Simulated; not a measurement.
**A series of single points on SiO₂**

System: SiO₂ (P4₂nm, 6 atoms in the cell).
Method: DFT PBE, scalar-relativistic, plane waves, PAW, no spin polarisation.

The 7 runs differ only in the geometry, by a shift of atoms along one path in a fixed cell. The shift s is measured from run 4: Si2 moves along the Cartesian direction (0.00, 0.00, −1.00), and Si1 with it in fixed proportion. The structure derives from a Materials Project entry.

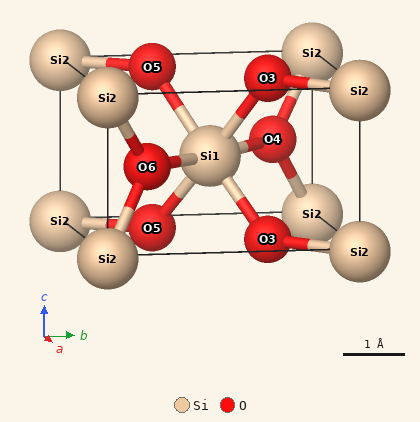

Figure 1. The structure of run 4 (ball-and-stick view of the cell of the calculation, seen slightly off an axis; atoms are numbered from 1 in the order of the input).

## Input of run 4
```yaml
crystal:
  lattice:
    - [4.2361165246, 0.0, 0.0]
    - [0.0, 4.2361165246, 0.0]
    - [0.0, 0.0, 2.6904781099]
  atoms:
    - { symbol: Si, position: [0.5, 0.5, 0.4814159425] }
    - { symbol: Si, position: [0.0, 0.0, -0.0185840575] }
    - { symbol: O, position: [0.6930152168, 0.6930152168, 0.0] }
    - { symbol: O, position: [0.1930152168, 0.8069847832, 0.5] }
    - { symbol: O, position: [0.3069847832, 0.3069847832, 0.0] }
    - { symbol: O, position: [0.8069847832, 0.1930152168, 0.5] }
basis:
  ecutwfc: 420
kpoints:
  mp_grid: { grid: [6, 6, 8] }
hamiltonian:
  xc: pbe
scf:
  occupations: { method: gaussian, width: 0.05 }
output:
  forces: true
  stress: true
  eigenvalues: true
```

Command:
```bash
dft run input.yaml --threads 1 --pin off --max-ram 2560MiB --backend cpu --events-out ev --progress --plain --runs-dir out
```

Run 5 differs from it as follows:
```diff
-    - { symbol: Si, position: [0.5, 0.5, 0.4814159425] }
-    - { symbol: Si, position: [0.0, 0.0, -0.0185840575] }
+    - { symbol: Si, position: [0.5, 0.5, 0.4721239137] }
+    - { symbol: Si, position: [0.0, 0.0, -0.0278760863] }
```

## Results, with one run withheld

| run | shift s of Si2 (Å) | free energy per atom, from the lowest run given (meV) | pressure (GPa) | gap on the mesh (eV) | force along the path (eV/Å) |
| --- | --- | --- | --- | --- | --- |
| 1 | −0.2500 | 146.06 | 10.24 | 4.83 | 9.124 |
| 2 | −0.1500 | 34.12 | 2.53 | 4.98 | 4.393 |
| 3 | −0.0250 | 0.00 | 0.16 | 5.04 | −1.085 |
| 4 | 0.0000 | 6.79 | 0.63 | 5.02 | −2.176 |
| 5 | 0.0250 | ? | ? | ? | ? |
| 6 | 0.0750 | 54.79 | 3.97 | 4.95 | −5.531 |
| 7 | 0.1250 | 110.62 | 7.81 | 4.87 | −7.891 |

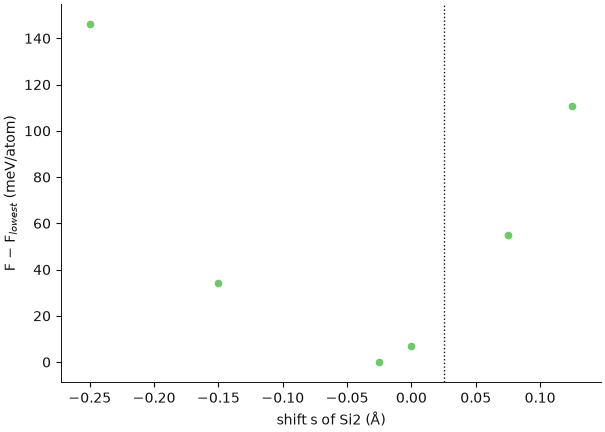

Figure 2. Free energy per atom of the runs given; the dotted line marks run 5.

What should run 5 give?

A cubic polynomial in the coordinate, fitted to the 6 runs given, misses them by at most 0.43 meV per atom. With x = s + 0.0375, it reads F = −2.0323 + 94.503 x + 3697.1 x² − 122.61 x³ (meV per atom). At run 5 it gives 18.29 meV per atom, and the run itself gives 18.15. The slope of the fit gives a force −dF/ds of −3.331 eV/Å along the path (summed over the atoms that move), and the printed forces give −3.277 eV/Å. The fit has its minimum at s = −0.0503 Å. The gap on the mesh lies between 4.83 eV (run 1) and 5.04 eV (run 3); run 5 has 5.01 eV. These are gaps of this functional on this mesh, which can miss the band edges; they aren't the measured gap.

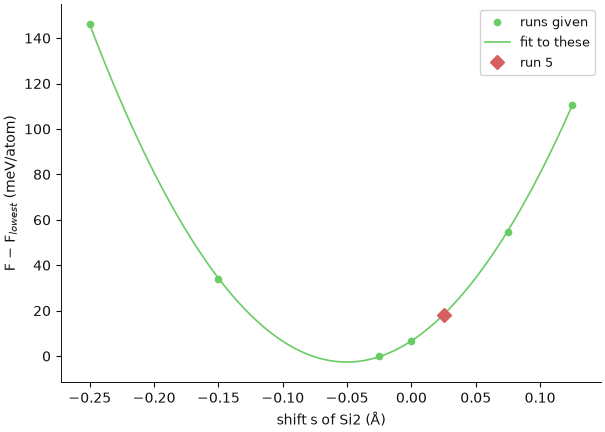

Figure 3. The fit and the withheld run.

## Output, shortened to warnings, some set-up lines, iterations and results (run 5)
```
Basis set: ecut = 420 eV, 961 PW (Γ), exchange–correlation on 60×60×36 points (8 copies of the dense FFT grid, shifted against one another)
Symmetry: 8 space group operations
k-points: 50 of 288 (time reversal used)
Initial density: superposition of atomic densities (neutral atoms: chi_scale 0, normalization atom), corrected by the library's trained network
[...]
SCF iter   1: F=—  HF=-3546.895469 eV  |F-HF|=—  |Δ(HF+E_count)|=         —  Δρ=2.91e-3  dr2=1.34e-3  ethr=1.77e-3  ⟨swp⟩=6.1  Hψ=6041  notcnv=0  defer=1
SCF iter   2: F=—  HF=-3546.896411 eV  |F-HF|=—  |Δ(HF+E_count)|=   9.43e-4  Δρ=1.50e-3  dr2=3.47e-4  ethr=4.18e-6  ⟨swp⟩=2.0  Hψ=2265  notcnv=0  defer=2
SCF iter   3: F=—  HF=-3546.896533 eV  |F-HF|=—  |Δ(HF+E_count)|=   1.22e-4  Δρ=6.40e-4  dr2=5.69e-5  ethr=1.08e-6  ⟨swp⟩=2.0  Hψ=1598  notcnv=0
SCF iter   4: F=—  HF=-3546.896544 eV  |F-HF|=—  |Δ(HF+E_count)|=   1.14e-5  Δρ=9.97e-5  dr2=3.16e-6  ethr=1.78e-7  ⟨swp⟩=2.1  Hψ=1752  notcnv=0
SCF iter   5: F=-3546.896544 eV  HF=-3546.896544 eV  |F-HF|=3.21e-8  |Δ(HF+E_count)|=   6.53e-7  Δρ=1.96e-5  dr2=8.18e-8  ethr=9.87e-9  ⟨swp⟩=2.1  Hψ=1667  notcnv=0
SCF iter   6: F=-3546.896544 eV  HF=-3546.896544 eV  |F-HF|=1.20e-10  |Δ(HF+E_count)|=   5.26e-8  Δρ=4.37e-6  dr2=4.76e-9  ethr=2.56e-10  ⟨swp⟩=5.3  Hψ=4482  notcnv=0
SCF 1 converged in 6 iterations: F = -3546.896544 eV  dr2 = 4.76e-9
SCF converged after 6 iterations
Free energy (F): -3546.896544 eV
Harris-Foulkes:  -3546.896544 eV  (|F-HF|=1.20e-10)
Internal energy: -3546.896544 eV  (E = F + TS)
E sigma→0 (E₀):  -3546.896544 eV
Fermi energy:    12.484321 eV
--- Per-component energies (eV) ---
  E_band       = 52.685466
  E_kinetic    = 810.995236
  E_local      = -1246.741872  (includes V_loc(G=0)·N_el)
  E_nonlocal   = 235.904318
  E_hartree    = 441.549266
  E_xc         = -411.124943
  E_vxc        = -478.518977  (∫ρ·V_xc dr)
  E_paw        = -1661.284629  (= ΣΔE_a)
  E_vpaw       = -152.063795  (= ΣTr[D̂ρ^β])
  E_aug_tail   = 0.010306  (compensation charges beyond the density's cutoff)
  E_ewald      = -1716.204225
  E_smearing   = -0.000000  (= −TS)
  E_closure    = 0.000000  (closes the sum)
  Σ components = -3546.896544   (vs F -3546.896544, Δ=0.00e0)
--- Forces (eV/Å), atoms counted from 1 ---
  atom   1  Si     0.00000000     0.00000000     1.63833424
  atom   2  Si     0.00000000     0.00000000     1.63833424
  atom   3  O      0.12264494     0.12264494    -0.81916333
  atom   4  O      0.12264494    -0.12264494    -0.81916333
  atom   5  O     -0.12264494    -0.12264494    -0.81916333
  atom   6  O     -0.12264494     0.12264494    -0.81916333
  max |Σ_I F_I| component: 1.51e-5 eV/Å
--- Stress (GPa, compression-positive) ---
        1.158439       0.000000       0.000000
        0.000000       1.158439       0.000000
        0.000000       0.000000       1.955899
  P = ⅓ Tr σ = 1.4243 GPa (14.243 kbar)
```

Cost: 7 timed runs behind this (PBE single point; inputs of 6 atoms) took 11 to 14 s of wall time each (median 12 s), on one thread of AMD EPYC 7571. The hosts were shared with other jobs. The program was a development build.
